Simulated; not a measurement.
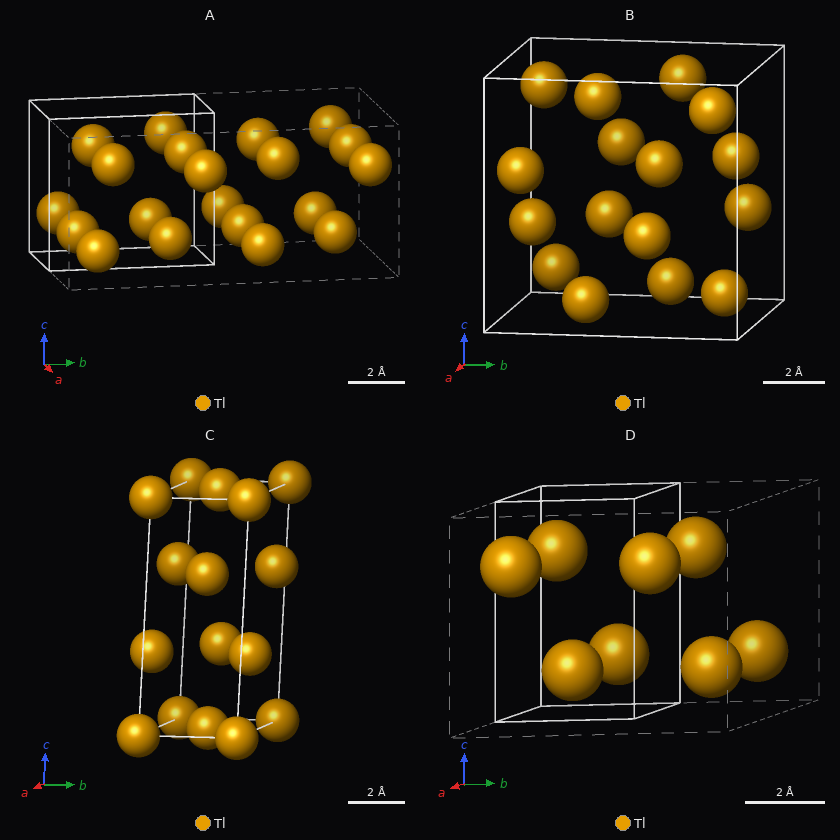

Four structures of Tl, each relaxed to rest (conventional cells in solid outline, small ones repeated, each panel with its own scale). Method: DFT PBE, scalar-relativistic, plane waves, PAW, without spin polarisation.

Question: What are the structures shown?

Answer: A: 4 atoms a cell on a base-centred orthorhombic lattice, Cmcm; B: 16 atoms a cell on a body-centred cubic lattice, Ia-3; C: 6 atoms a cell on a base-centred monoclinic lattice, C2/m; D: hexagonal close-packed (Mg type), P6_3/mmc.

Question: Which of these is lowest in energy, and how far above it do the others lie?

Answer: D, then A (+8 meV/atom), C (+16 meV/atom) and B (+296 meV/atom), energies at zero smearing.

Question: Collect the results in a table.

Answer:
| panel | structure | E − E(lowest) (meV/atom) | volume (Å³/atom) | gap (eV) |
| --- | --- | --- | --- | --- |
| D | P6_3/mmc | 0 | 31.5 | metal |
| A | Cmcm | 8 | 31.5 | metal |
| C | C2/m | 16 | 31.4 | metal |
| B | Ia-3 | 296 | 39.3 | metal |

Some of these may be structure types tried for this composition rather than known phases, and the most stable form need not be among them. Gaps are taken on the k-mesh, the band path or extra points of each run.

Cost: 4 timed runs behind this (PBE cell relaxation; inputs of 2 to 8 atoms) needed 4.9 to 83 s of wall time each, on 1 to 2 threads of Arm Neoverse V1 (where recorded). Some hosts were shared with other jobs. The program was a development build.
